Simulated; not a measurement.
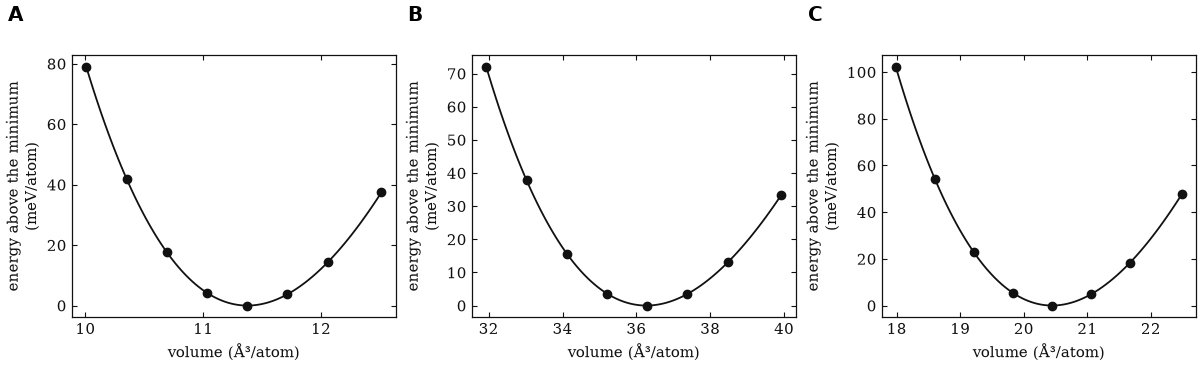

Each panel shows the energy above the minimum against volume for one of these solids: CdTe, P6_3mc (No. 186); MgO, P6_3/mmc (No. 194); Si, P6_3/mmc (No. 194).

Calculation: third-order Birch-Murnaghan fit to density functional energies at scaled volumes of the given relaxed cell, shape and atoms relaxed at each volume (as far as symmetry leaves them free); energies count from the fitted minimum; plane waves with PAW datasets, Γ-centred k mesh. Level: PBE, no spin polarisation.

> Which panel belongs to which solid?

A is MgO (energy above the minimum from 0.0 meV/atom to 78.8 meV/atom, V0 11.37 Å³/atom, B0 124 GPa); B is CdTe (energy above the minimum from 0.0 meV/atom to 71.9 meV/atom, V0 36.27 Å³/atom, B0 34.9 GPa); C is Si (energy above the minimum from 0.0 meV/atom to 102.0 meV/atom, V0 20.44 Å³/atom, B0 88.5 GPa).

For CdTe, limits of the calculation: a crossing between the sampled k points may be missed; odd k mesh can miss points on the zone edge.

For MgO, limits of the calculation: odd k mesh can miss points on the zone edge.

For Si, limits of the calculation: a crossing between the sampled k points may be missed.

Wall time of the runs with 4 atoms in the input, where recorded: PBE fixed-volume relaxation (21 runs), 4.4 to 48 s each on one thread; PBE cell relaxation (3 runs), 12 to 25 s each on 1 to 4 threads. They ran on various AMD EPYC, Arm Neoverse and Intel Xeon processors. This isn't a like-for-like benchmark. The hosts were shared, and the program was a development build.
